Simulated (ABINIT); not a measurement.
## Run report: Ti, geometry relaxation (part 2 of 2)

Ti (Fm-3m, 1 atom in the cell); Kohn-Sham DFT of a periodic cell, LDA, PseudoDojo NC SR LDA v0.4.1 standard, no spin polarisation (ABINIT 10.8.3); cutoff 1142.88 eV, 8×8×8 k-mesh, fermi-dirac of 0.05 eV. The structure derives from an entry of the Crystallography Open Database.

Geometry of the input (Å; fractional positions):
```
0.0000  2.0300  2.0300
2.0300  0.0000  2.0300
2.0300  2.0300  0.0000
Ti 0.0000  0.0000  0.0000
```

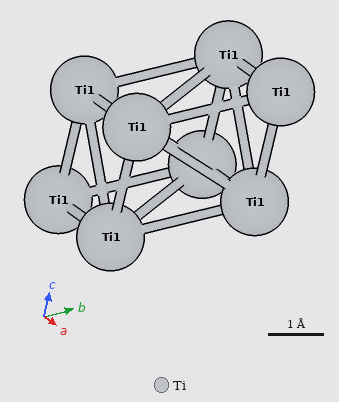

Figure 1. The geometry at step 2 of the log (ball-and-stick view of the cell of the calculation, seen slightly off an axis; atoms are numbered from 1 in the order of the input).

Output, continued
```
---OUTPUT-----------------------------------------------------------------------

 Cartesian coordinates (xcart) [bohr]
  0.00000000000000E+00  0.00000000000000E+00  0.00000000000000E+00
 Reduced coordinates (xred)
  0.00000000000000E+00  0.00000000000000E+00  0.00000000000000E+00
 Cartesian forces (fcart) [Ha/bohr]; max,rms= 0.00000E+00 0.00000E+00 (free atoms)
 -0.00000000000000E+00 -0.00000000000000E+00 -0.00000000000000E+00
 Gradient of E wrt nuclear positions in reduced coordinates (gred)
  0.00000000000000E+00  0.00000000000000E+00  0.00000000000000E+00
 Scale of Primitive Cell (acell) [bohr]
  5.39800662624954E+00  5.39800662624954E+00  5.39800662624954E+00
 Real space primitive translations (rprimd) [bohr]
  0.00000000000000E+00  3.81696709031097E+00  3.81696709031097E+00
  3.81696709031097E+00  0.00000000000000E+00  3.81696709031097E+00
  3.81696709031097E+00  3.81696709031097E+00  0.00000000000000E+00
 Unitary Cell Volume (ucvol) [Bohr^3]=  1.11220602186690E+02
 Angles (23,13,12)= [degrees]
  6.00000000000000E+01  6.00000000000000E+01  6.00000000000000E+01
 Lengths [Bohr]
  5.39800662624954E+00  5.39800662624954E+00  5.39800662624954E+00
 Stress tensor in cartesian coordinates (strten) [Ha/bohr^3]
  1.12853945672091E-04  0.00000000000000E+00  0.00000000000000E+00
  0.00000000000000E+00  1.12853945672089E-04  0.00000000000000E+00
  0.00000000000000E+00  0.00000000000000E+00  1.12853945672089E-04
 Total energy (etotal) [Ha]= -5.93437176695189E+01

 Difference of energy with previous step (new-old):
           Absolute (Ha)=-2.35936E-04
           Relative     =-3.97576E-06

--- Iteration: ( 3/50) Internal Cycle: (1/1)
--------------------------------------------------------------------------------

---SELF-CONSISTENT-FIELD CONVERGENCE--------------------------------------------

--- !BeginCycle
iteration_state: {dtset: 1, itime: 3, icycle: 1, }
solver: {iscf: 7, nstep: 80, nline: 4, wfoptalg: 0, }
tolerances: {tolvrs: 1.00E-12, }
...

     iter   Etot(hartree)      deltaE(h)  residm     vres2
 ETOT  1  -59.330452949029    -5.933E+01 1.434E-04 8.960E+01
 ETOT  2  -59.335775720967    -5.323E-03 6.122E-05 5.027E+01
 ETOT  3  -59.343894948457    -8.119E-03 2.937E-04 2.584E-02
 ETOT  4  -59.343902216182    -7.268E-06 6.993E-06 1.396E-04
 ETOT  5  -59.343902244384    -2.820E-08 6.213E-07 1.491E-06
 ETOT  6  -59.343902244852    -4.677E-10 7.620E-08 9.153E-08
 ETOT  7  -59.343902244873    -2.042E-11 1.117E-08 1.600E-09
 ETOT  8  -59.343902244872     4.263E-13 4.346E-09 2.348E-12
 ETOT  9  -59.343902244876    -3.816E-12 6.600E-10 1.169E-13

 At SCF step    9       vres2   =  1.17E-13 < tolvrs=  1.00E-12 =>converged.

 Cartesian components of stress tensor (hartree/bohr^3)
  sigma(1 1)= -4.44038115E-06  sigma(3 2)=  0.00000000E+00
  sigma(2 2)= -4.44038115E-06  sigma(3 1)=  0.00000000E+00
  sigma(3 3)= -4.44038115E-06  sigma(2 1)=  0.00000000E+00

--- !ResultsGS
iteration_state: {dtset: 1, itime: 3, icycle: 1, }
comment   : Summary of ground state results
lattice_vectors:
- [  0.0000000,   3.7785295,   3.7785295, ]
- [  3.7785295,   0.0000000,   3.7785295, ]
- [  3.7785295,   3.7785295,   0.0000000, ]
lattice_lengths: [   5.34365,    5.34365,    5.34365, ]
lattice_angles: [ 60.000,  60.000,  60.000, ] # degrees, (23, 13, 12)
lattice_volume:   1.0789429E+02
convergence: {deltae: -3.816E-12, res2:  1.169E-13, residm:  6.600E-10, diffor: null, }
etotal    :  -5.93439022E+01
entropy   :   0.00000000E+00
fermie    :   3.90139290E-01
cartesian_stress_tensor: # hartree/bohr^3
- [ -4.44038115E-06,   0.00000000E+00,   0.00000000E+00, ]
- [  0.00000000E+00,  -4.44038115E-06,   0.00000000E+00, ]
- [  0.00000000E+00,   0.00000000E+00,  -4.44038115E-06, ]
pressure_GPa:   1.3064E-01
xred      :
- [  0.0000E+00,   0.0000E+00,   0.0000E+00, Ti]
cartesian_forces: # hartree/bohr
- [ -0.00000000E+00,  -0.00000000E+00,  -0.00000000E+00, ]
force_length_stats: {min:   0.00000000E+00, max:   0.00000000E+00, mean:   0.00000000E+00, }
...

 Integrated electronic density in atomic spheres:
 ------------------------------------------------
 Atom  Sphere_radius  Integrated_density
    1        2.00000          9.59430906

---OUTPUT-----------------------------------------------------------------------

 Cartesian coordinates (xcart) [bohr]
  0.00000000000000E+00  0.00000000000000E+00  0.00000000000000E+00
 Reduced coordinates (xred)
  0.00000000000000E+00  0.00000000000000E+00  0.00000000000000E+00
 Cartesian forces (fcart) [Ha/bohr]; max,rms= 0.00000E+00 0.00000E+00 (free atoms)
 -0.00000000000000E+00 -0.00000000000000E+00 -0.00000000000000E+00
 Gradient of E wrt nuclear positions in reduced coordinates (gred)
  0.00000000000000E+00  0.00000000000000E+00  0.00000000000000E+00
 Scale of Primitive Cell (acell) [bohr]
  5.34364769425650E+00  5.34364769425649E+00  5.34364769425649E+00
 Real space primitive translations (rprimd) [bohr]
  0.00000000000000E+00  3.77852952088063E+00  3.77852952088063E+00
  3.77852952088063E+00  0.00000000000000E+00  3.77852952088063E+00
  3.77852952088063E+00  3.77852952088063E+00  0.00000000000000E+00
 Unitary Cell Volume (ucvol) [Bohr^3]=  1.07894288271710E+02
 Angles (23,13,12)= [degrees]
  6.00000000000000E+01  6.00000000000000E+01  6.00000000000000E+01
 Lengths [Bohr]
  5.34364769425650E+00  5.34364769425649E+00  5.34364769425650E+00
 Stress tensor in cartesian coordinates (strten) [Ha/bohr^3]
 -4.44038115168278E-06  0.00000000000000E+00  0.00000000000000E+00
  0.00000000000000E+00 -4.44038115168105E-06  0.00000000000000E+00
  0.00000000000000E+00  0.00000000000000E+00 -4.44038115167585E-06
 Total energy (etotal) [Ha]= -5.93439022448760E+01

 Difference of energy with previous step (new-old):
           Absolute (Ha)=-1.84575E-04
           Relative     =-3.11027E-06

--- Iteration: ( 4/50) Internal Cycle: (1/1)
--------------------------------------------------------------------------------

---SELF-CONSISTENT-FIELD CONVERGENCE--------------------------------------------

--- !BeginCycle
iteration_state: {dtset: 1, itime: 4, icycle: 1, }
solver: {iscf: 7, nstep: 80, nline: 4, wfoptalg: 0, }
tolerances: {tolvrs: 1.00E-12, }
...

     iter   Etot(hartree)      deltaE(h)  residm     vres2
 ETOT  1  -59.343883862078    -5.934E+01 1.219E-08 1.245E-01
 ETOT  2  -59.343890255306    -6.393E-06 8.111E-08 7.400E-02
 ETOT  3  -59.343902485003    -1.223E-05 4.405E-07 1.112E-04
 ETOT  4  -59.343902506825    -2.182E-08 7.481E-09 3.570E-07
 ETOT  5  -59.343902506891    -6.587E-11 9.947E-10 3.273E-09
 ETOT  6  -59.343902506892    -1.066E-12 9.459E-11 2.915E-11
 ETOT  7  -59.343902506894    -2.395E-12 1.643E-11 2.608E-12
 ETOT  8  -59.343902506894    -2.629E-13 2.563E-12 5.487E-15

 At SCF step    8       vres2   =  5.49E-15 < tolvrs=  1.00E-12 =>converged.

 Cartesian components of stress tensor (hartree/bohr^3)
  sigma(1 1)=  1.07798021E-07  sigma(3 2)=  0.00000000E+00
  sigma(2 2)=  1.07798021E-07  sigma(3 1)=  0.00000000E+00
  sigma(3 3)=  1.07798021E-07  sigma(2 1)=  0.00000000E+00

--- !ResultsGS
iteration_state: {dtset: 1, itime: 4, icycle: 1, }
comment   : Summary of ground state results
lattice_vectors:
- [  0.0000000,   3.7799427,   3.7799427, ]
- [  3.7799427,   0.0000000,   3.7799427, ]
- [  3.7799427,   3.7799427,   0.0000000, ]
lattice_lengths: [   5.34565,    5.34565,    5.34565, ]
lattice_angles: [ 60.000,  60.000,  60.000, ] # degrees, (23, 13, 12)
lattice_volume:   1.0801539E+02
convergence: {deltae: -2.629E-13, res2:  5.487E-15, residm:  2.563E-12, diffor: null, }
etotal    :  -5.93439025E+01
entropy   :   0.00000000E+00
fermie    :   3.89594358E-01
cartesian_stress_tensor: # hartree/bohr^3
- [  1.07798021E-07,   0.00000000E+00,   0.00000000E+00, ]
- [  0.00000000E+00,   1.07798021E-07,   0.00000000E+00, ]
- [  0.00000000E+00,   0.00000000E+00,   1.07798021E-07, ]
pressure_GPa:  -3.1715E-03
xred      :
- [  0.0000E+00,   0.0000E+00,   0.0000E+00, Ti]
cartesian_forces: # hartree/bohr
- [ -0.00000000E+00,  -0.00000000E+00,  -0.00000000E+00, ]
force_length_stats: {min:   0.00000000E+00, max:   0.00000000E+00, mean:   0.00000000E+00, }
...

 Integrated electronic density in atomic spheres:
 ------------------------------------------------
 Atom  Sphere_radius  Integrated_density
    1        2.00000          9.59518691

---OUTPUT-----------------------------------------------------------------------

 Cartesian coordinates (xcart) [bohr]
  0.00000000000000E+00  0.00000000000000E+00  0.00000000000000E+00
 Reduced coordinates (xred)
  0.00000000000000E+00  0.00000000000000E+00  0.00000000000000E+00
 Cartesian forces (fcart) [Ha/bohr]; max,rms= 0.00000E+00 0.00000E+00 (free atoms)
 -0.00000000000000E+00 -0.00000000000000E+00 -0.00000000000000E+00
 Gradient of E wrt nuclear positions in reduced coordinates (gred)
  0.00000000000000E+00  0.00000000000000E+00  0.00000000000000E+00
 Scale of Primitive Cell (acell) [bohr]
  5.34564626421859E+00  5.34564626421859E+00  5.34564626421859E+00
 Real space primitive translations (rprimd) [bohr]
  0.00000000000000E+00  3.77994272325350E+00  3.77994272325350E+00
  3.77994272325350E+00  0.00000000000000E+00  3.77994272325350E+00
  3.77994272325350E+00  3.77994272325350E+00  0.00000000000000E+00
 Unitary Cell Volume (ucvol) [Bohr^3]=  1.08015393716016E+02
 Angles (23,13,12)= [degrees]
  6.00000000000000E+01  6.00000000000000E+01  6.00000000000000E+01
 Lengths [Bohr]
  5.34564626421859E+00  5.34564626421859E+00  5.34564626421859E+00
 Stress tensor in cartesian coordinates (strten) [Ha/bohr^3]
  1.07798020707733E-07  0.00000000000000E+00  0.00000000000000E+00
  0.00000000000000E+00  1.07798020709468E-07  0.00000000000000E+00
  0.00000000000000E+00  0.00000000000000E+00  1.07798020725081E-07
 Total energy (etotal) [Ha]= -5.93439025068942E+01

 Difference of energy with previous step (new-old):
           Absolute (Ha)=-2.62018E-07
           Relative     =-4.41525E-09

 At Broyd/MD step   4, gradients are converged :
  max grad (force/stress) = 1.0780E-05 < tolmxf= 2.0000E-05 ha/bohr (free atoms)

================================================================================

 ----iterations are completed or convergence reached----

 Mean square residual over all n,k,spin=   26.818E-15; max=  25.630E-13
 reduced coordinates (array xred) for    1 atoms
       0.000000000000      0.000000000000      0.000000000000
 rms dE/dt=  0.0000E+00; max dE/dt=  0.0000E+00; dE/dt below (all hartree)
    1       0.000000000000      0.000000000000      0.000000000000

 cartesian coordinates (angstrom) at end:
    1      0.00000000000000     0.00000000000000     0.00000000000000

 cartesian forces (hartree/bohr) at end:
    1     -0.00000000000000    -0.00000000000000    -0.00000000000000
 frms,max,avg= 0.0000000E+00 0.0000000E+00   0.000E+00  0.000E+00  0.000E+00 h/b

 cartesian forces (eV/Angstrom) at end:
    1     -0.00000000000000    -0.00000000000000    -0.00000000000000
 frms,max,avg= 0.0000000E+00 0.0000000E+00   0.000E+00  0.000E+00  0.000E+00 e/A
 length scales=  5.345646264219  5.345646264219  5.345646264219 bohr
              =  2.828794178654  2.828794178654  2.828794178654 angstroms
 Fermi (or HOMO) energy (hartree) =   0.38959   Average Vxc (hartree)=  -0.45182
 Eigenvalues (hartree) for nkpt=  29  k points:
 kpt#   1, nband= 10, wtk=  0.00195, kpt=  0.0000  0.0000  0.0000 (reduced coord)
  -1.66816   -0.78844   -0.78844   -0.78844    0.16171    0.42170    0.42170    0.42170
   0.48819    0.48819
      occupation numbers for kpt#   1
   2.00000    2.00000    2.00000    2.00000    2.00000    0.00000    0.00000    0.00000
   0.00000    0.00000
 prteigrs : prtvol=0 or 1, do not print more k-points.

--- !EnergyTerms
iteration_state     : {dtset: 1, itime: 4, icycle: 1, }
comment             : Components of total free energy in Hartree
kinetic             :  2.36074268276713E+01
hartree             :  1.15670745404642E+01
xc                  : -8.65903062370914E+00
Ewald energy        : -4.36660147395118E+01
psp_core            :  1.64905740656423E+00
local_psp           : -4.41398889589808E+01
non_local_psp       :  2.97995610058334E-01
internal            : -5.93433799374437E+01
'-kT*entropy'       : -5.22569450577166E-04
total_energy        : -5.93439025068942E+01
total_energy_eV     : -1.61482985245894E+03
band_energy         : -6.82538625063507E+00
...

 Cartesian components of stress tensor (hartree/bohr^3)
  sigma(1 1)=  1.07798021E-07  sigma(3 2)=  0.00000000E+00
  sigma(2 2)=  1.07798021E-07  sigma(3 1)=  0.00000000E+00
  sigma(3 3)=  1.07798021E-07  sigma(2 1)=  0.00000000E+00

-Cartesian components of stress tensor (GPa)         [Pressure= -3.1715E-03 GPa]
- sigma(1 1)=  3.17152727E-03  sigma(3 2)=  0.00000000E+00
- sigma(2 2)=  3.17152727E-03  sigma(3 1)=  0.00000000E+00
- sigma(3 3)=  3.17152727E-03  sigma(2 1)=  0.00000000E+00

== END DATASET(S) ==============================================================
================================================================================

 -outvars: echo values of variables after computation  --------
            acell      5.3456462642E+00  5.3456462642E+00  5.3456462642E+00 Bohr
           etotal     -5.9343902507E+01
            fcart     -0.0000000000E+00 -0.0000000000E+00 -0.0000000000E+00
            rprim      0.0000000000E+00  7.0710678119E-01  7.0710678119E-01
                       7.0710678119E-01  0.0000000000E+00  7.0710678119E-01
                       7.0710678119E-01  7.0710678119E-01  0.0000000000E+00
           strten      1.0779802071E-07  1.0779802071E-07  1.0779802073E-07
                       0.0000000000E+00  0.0000000000E+00  0.0000000000E+00
 Calculation completed.
```

Trajectory as extended XYZ (Å, eV, eV/Å), 4 frames, from step=0 to step=3
```
1
Lattice="0.0000 2.0300 2.0300 2.0300 0.0000 2.0300 2.0300 2.0300 0.0000" Properties=species:S:1:pos:R:3:forces:R:3 step=0 energy=-1614.81840
Ti    0.0000    0.0000    0.0000    0.0000   0.0000   0.0000
1
Lattice="0.0000 2.0199 2.0199 2.0199 0.0000 2.0199 2.0199 2.0199 0.0000" Properties=species:S:1:pos:R:3:forces:R:3 step=1 energy=-1614.82482
Ti    0.0000    0.0000    0.0000    0.0000   0.0000   0.0000
1
Lattice="0.0000 1.9995 1.9995 1.9995 0.0000 1.9995 1.9995 1.9995 0.0000" Properties=species:S:1:pos:R:3:forces:R:3 step=2 energy=-1614.82984
Ti    0.0000    0.0000    0.0000    0.0000   0.0000   0.0000
1
Lattice="0.0000 2.0003 2.0003 2.0003 0.0000 2.0003 2.0003 2.0003 0.0000" Properties=species:S:1:pos:R:3:forces:R:3 step=3 energy=-1614.82985
Ti    0.0000    0.0000    0.0000    0.0000   0.0000   0.0000
```

Launch command: `mpirun --bind-to none -np 4 abinit run.abi > log 2>&1`.
